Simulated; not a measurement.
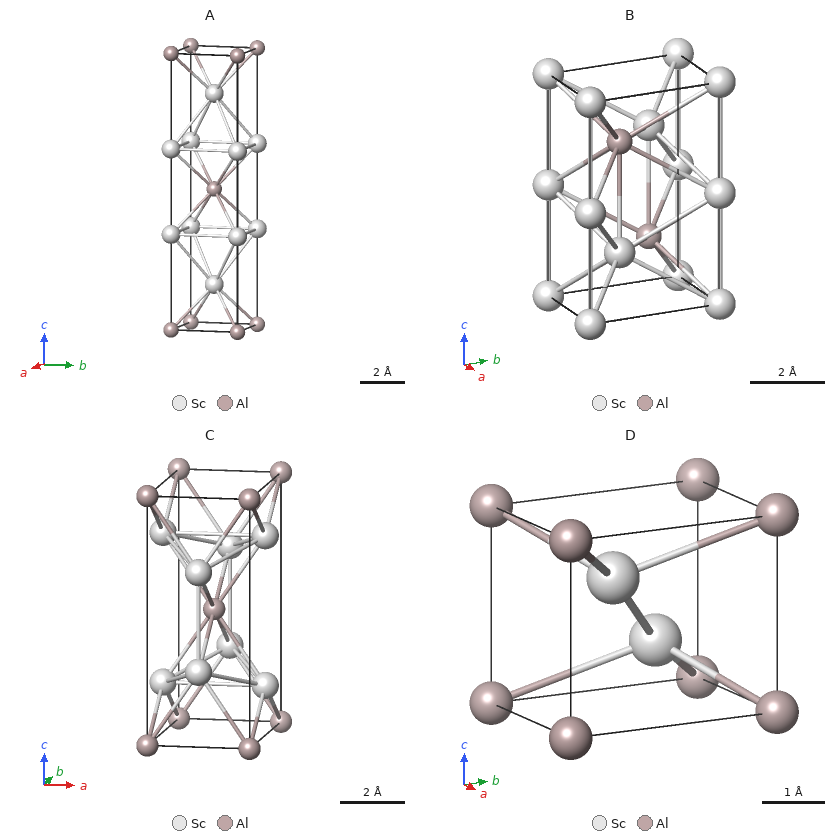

Four structures of Sc₂Al, each relaxed to rest (conventional cells in solid outline, small ones repeated, each panel with its own scale). Method: DFT PBE, scalar-relativistic, plane waves, PAW, without spin polarisation.

**Name the structure in each panel.**

A: 6 atoms a cell on a body-centred tetragonal lattice, I4/mmm; B: Ni₂In type, P6_3/mmc; C: 6 atoms a cell on a body-centred orthorhombic lattice, Immm; D: 3 atoms a cell on a primitive hexagonal lattice, P-3m1.

**Which of these is lowest in energy, and how far above it do the others lie?**

B, then A (+43 meV/atom), D (+130 meV/atom) and C (+282 meV/atom), energies at zero smearing.

**Collect the results in a table.**

| panel | structure | E − E(lowest) (meV/atom) | volume (Å³/atom) | gap (eV) |
| --- | --- | --- | --- | --- |
| B | P6_3/mmc | 0 | 21.3 | metal |
| A | I4/mmm | 43 | 21.3 | metal |
| D | P-3m1 | 130 | 21.4 | metal |
| C | Immm | 282 | 22.9 | metal |

Some of these may be structure types tried for this composition rather than known phases, and the most stable form need not be among them. Gaps are taken on the k-mesh, the band path or extra points of each run.

Wall-clock times: PBE single point (6 atoms), 70 s; PBE cell relaxation (3 runs, 3 atoms), 17 s to 5.4 min each. They ran on one thread of various AMD EPYC, Arm Neoverse and Intel Xeon processors. The times give a sense of scale, and aren't a controlled comparison. The hosts were shared, so the times are rough. The program was a development build.
